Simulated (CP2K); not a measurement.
**Energy of Rh along an even scaling of the cell**

System: Rh (1 atom in the cell).
Method: Kohn-Sham DFT of a periodic cell, LDA, GTH-PADE with UZH-TZVP basis, no spin polarisation (CP2K 2026.2).

The 6 runs differ only in the geometry, by an even scaling of the cell at fixed fractional positions. The structure derives from an entry of the Crystallography Open Database.

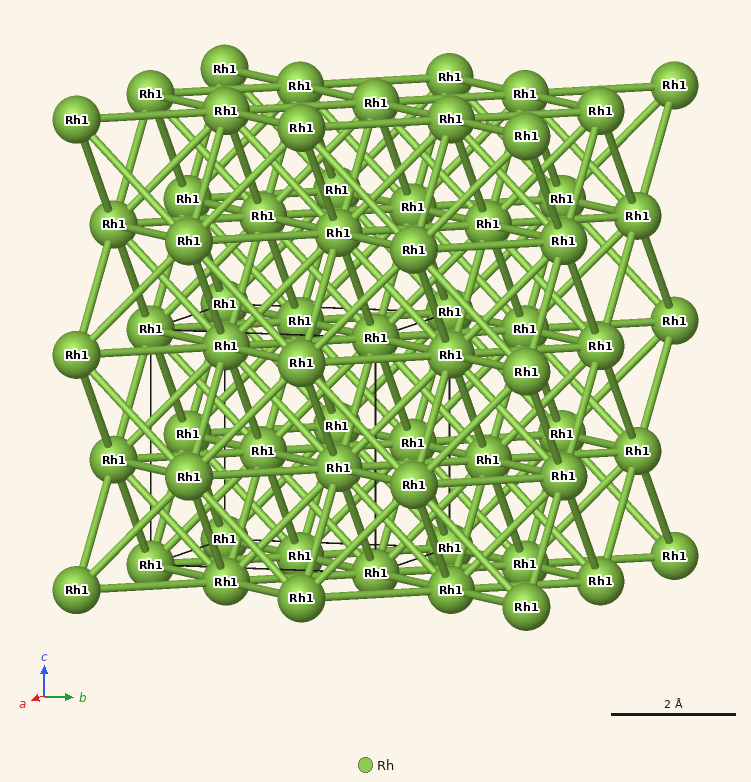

Figure 1. The structure of run 4 (ball-and-stick view of the cell 4 times as large as that of the calculation, set on its symmetry axes, repeated 2 × 2 × 2, seen slightly off an axis; atoms are numbered from 1 in the order of the input). An atom can appear more than once, as a periodic image.

### Input of run 4
```
&GLOBAL
  PROJECT rh_eos
  RUN_TYPE ENERGY_FORCE
  PRINT_LEVEL LOW
&END GLOBAL
&FORCE_EVAL
  METHOD QS
  STRESS_TENSOR ANALYTICAL
  &DFT
    BASIS_SET_FILE_NAME BASIS_MOLOPT_UZH
    POTENTIAL_FILE_NAME GTH_POTENTIALS
    WFN_RESTART_FILE_NAME previous-RESTART.kp
    &MGRID
      CUTOFF 450
      REL_CUTOFF 60
      NGRIDS 4
    &END MGRID
    &QS
      METHOD GPW
      EPS_DEFAULT 1.0E-10
    &END QS
    &KPOINTS
      SCHEME MONKHORST-PACK 12 12 12
      GAMMA_CENTERED T
      SYMMETRY T
      SYMMETRY_BACKEND SPGLIB
    &END KPOINTS
    &SCF
      SCF_GUESS RESTART
      EPS_SCF 1.0E-6
      MAX_SCF 100
      ADDED_MOS 11
      CHOLESKY OFF
      EPS_EIGVAL 1.0E-7
      &DIAGONALIZATION ON
        ALGORITHM STANDARD
      &END DIAGONALIZATION
      &MIXING ON
        METHOD BROYDEN_MIXING
        ALPHA 0.4
        BETA 1.5
        NBUFFER 8
      &END MIXING
      &SMEAR ON
        METHOD FERMI_DIRAC
        ELECTRONIC_TEMPERATURE 116.05
      &END SMEAR
    &END SCF
    &XC
      &XC_FUNCTIONAL
        &LDA_X
        &END LDA_X
        &LDA_C_PW
        &END LDA_C_PW
      &END XC_FUNCTIONAL
    &END XC
    &PRINT
      &KPOINTS ON
      &END KPOINTS
      &MULLIKEN ON
      &END MULLIKEN
      &MO ON
        ENERGIES T
        OCCUPATION_NUMBERS T
        &EACH
          QS_SCF 0
        &END EACH
        ADD_LAST NUMERIC
      &END MO
    &END PRINT
  &END DFT
  &SUBSYS
    &CELL
      A 2.7017403314 0.0000000000 0.0000000000
      B 1.3508701657 2.3397757615 0.0000000000
      C 1.3508701657 0.7799252539 2.2059617432
      PERIODIC XYZ
    &END CELL
    &COORD
      SCALED
      Rh  0.0000000000 0.0000000000 0.0000000000
    &END COORD
    &KIND Rh
      BASIS_SET TZVP-MOLOPT-PBE-GTH-q17
      POTENTIAL GTH-PADE-q17
    &END KIND
    &PRINT
      &ATOMIC_COORDINATES ON
      &END ATOMIC_COORDINATES
      &CELL ON
      &END CELL
    &END PRINT
  &END SUBSYS
  &PRINT
    &FORCES ON
    &END FORCES
    &STRESS_TENSOR ON
    &END STRESS_TENSOR
  &END PRINT
&END FORCE_EVAL
```

Command:
```bash
OMP_NUM_THREADS=1 cp2k.psmp -i rh_eos.inp -o rh_eos.out
```

Lattice vectors (Å) and fractional positions of run 4:
```
   2.701740    0.000000    0.000000
   1.350870    2.339776    0.000000
   1.350870    0.779925    2.205962
Rh  0.000000  0.000000  0.000000
```

Run 2 differs from it as follows:
```diff
-      A 2.7017403314 0.0000000000 0.0000000000
-      B 1.3508701657 2.3397757615 0.0000000000
-      C 1.3508701657 0.7799252539 2.2059617432
+      A 2.6476909625 0.0000000000 0.0000000000
+      B 1.3238454813 2.2929676350 0.0000000000
+      C 1.3238454813 0.7643225450 2.1618306183
```

### Results, with one run withheld

| run | volume per atom (Å³) | free energy per atom, from the lowest run given (meV) | pressure (GPa) |
| --- | --- | --- | --- |
| 1 | 12.851 | 0.00 | 1.08 |
| 2 | 13.125 | ? | ? |
| 3 | 13.398 | 17.79 | −10.96 |
| 4 | 13.945 | 71.66 | −20.20 |
| 5 | 14.218 | 109.45 | −24.00 |
| 6 | 14.492 | 153.32 | −27.34 |

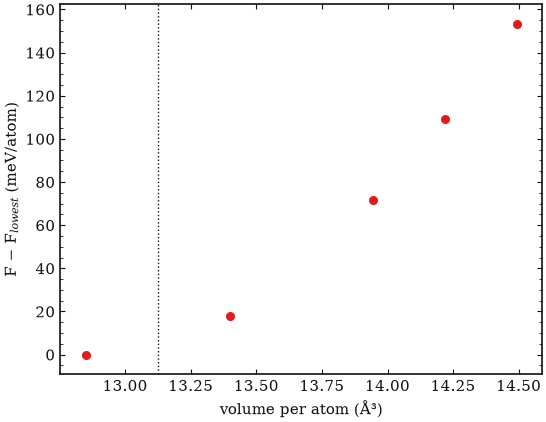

Figure 2. Free energy per atom of the runs given; the dotted line marks run 2.

Estimate the energy of run 2 from the others.

A cubic polynomial in V^(−2/3) (the Birch–Murnaghan form), fitted to the 5 runs given, misses them by at most 0.03 meV per atom. With x = V^(−2/3) − 0.17415 Å⁻², it reads F = 49.965 − 12835 x + 8.0041e+05 x² + 2.7712e+06 x³ (meV per atom). At run 2 it gives 3.78 meV per atom, and the run itself gives 3.77. The slope of the fit gives a pressure −dF/dV of −5.35 GPa there, and the run prints −5.35 GPa. The fit has its minimum at 12.894 Å³ per atom, where V d²F/dV² gives 316 GPa: the bulk modulus at this level, since symmetry fixes the shape and the positions.

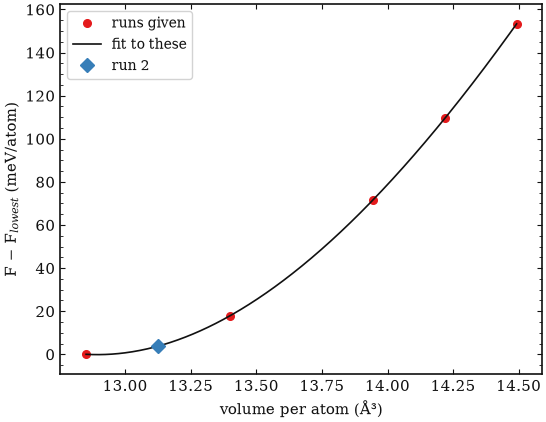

Figure 3. The fit and the withheld run.

### Some lines of the output (run 2)
```
[...]
 CELL| Volume [angstrom^3]:                                            13.124624
 CELL_REF| Volume [angstrom^3]:                                        13.124624
                        Smear method:                                FERMI_DIRAC
  Step     Update method      Time    Convergence         Total energy    Change
  Fermi energy:                                                 0.66984872227441
  Total energy:                                              -110.12756498325743
  Total energy (extrapolated to T->0):                       -110.12755658712535
 MO| E(Fermi):            0.669849 a.u.         18.227511 eV
 MO| Band gap:            0.055429 a.u.          1.508301 eV
 MO| Band gap:            0.069406 a.u.          1.888629 eV
```

Run times: 6 timed runs behind this (LDA single point) took 1.8 to 2.1 min of wall time each (median 1.9 min), on one thread of Intel Xeon 6975P-C (Granite Rapids). The hosts were shared with other jobs, which can slow a run.
